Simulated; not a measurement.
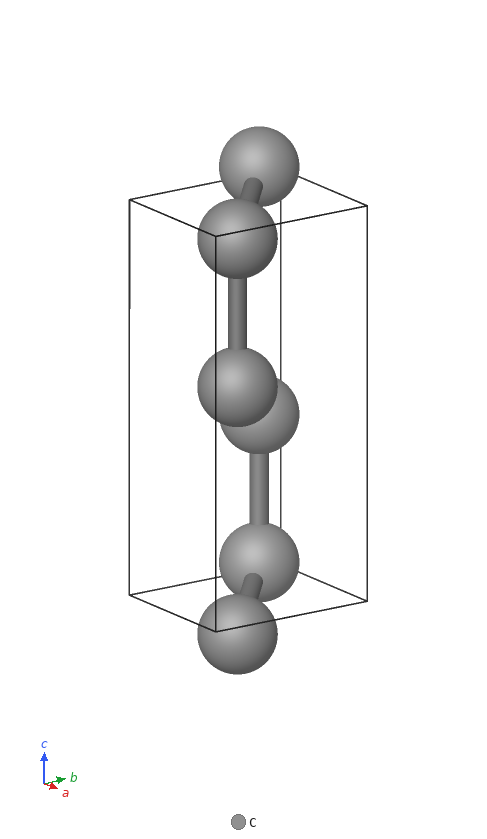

An orthographic ball-and-stick view of the structure, slightly off an axis. The parallelepiped is the conventional unit cell. Some atoms of the next cells are drawn as well.

C, space group P6_3/mmc (No. 194), a = 2.50 Å, b = 2.50 Å, c = 4.16 Å, α = 90.00°, β = 90.00°, γ = 120.00°.

Theory: DFT PBE, scalar-relativistic, plane waves, PAW. Numerical settings: a cutoff energy of 420 eV, k-grid 12×12×6, no spin polarisation.

### What does the calculation say: metal or gapped?

An insulator at this level, with a gap of 3.29 eV on the k-mesh (the true edges may lie between mesh points, so the gap can be somewhat smaller).

### What is the electronic dielectric constant?

ε∞ averages 5.7.

Origin of the cell: an entry, possibly a prediction, of the Crystallography Open Database. The cell was then strained or its atoms displaced on purpose. It was the input of a calculation with the program.

Cost: the PBE phonon run behind this needed 22 s on one thread of AMD EPYC 9R45 (Zen 5), with a peak memory of 0.65 GiB. Launch command: `dft run input.yaml --threads 1 --pin off --max-ram 3072MiB --backend cpu --events-out ev --progress --plain --runs-dir out`. The host was shared, and the program was a development build.
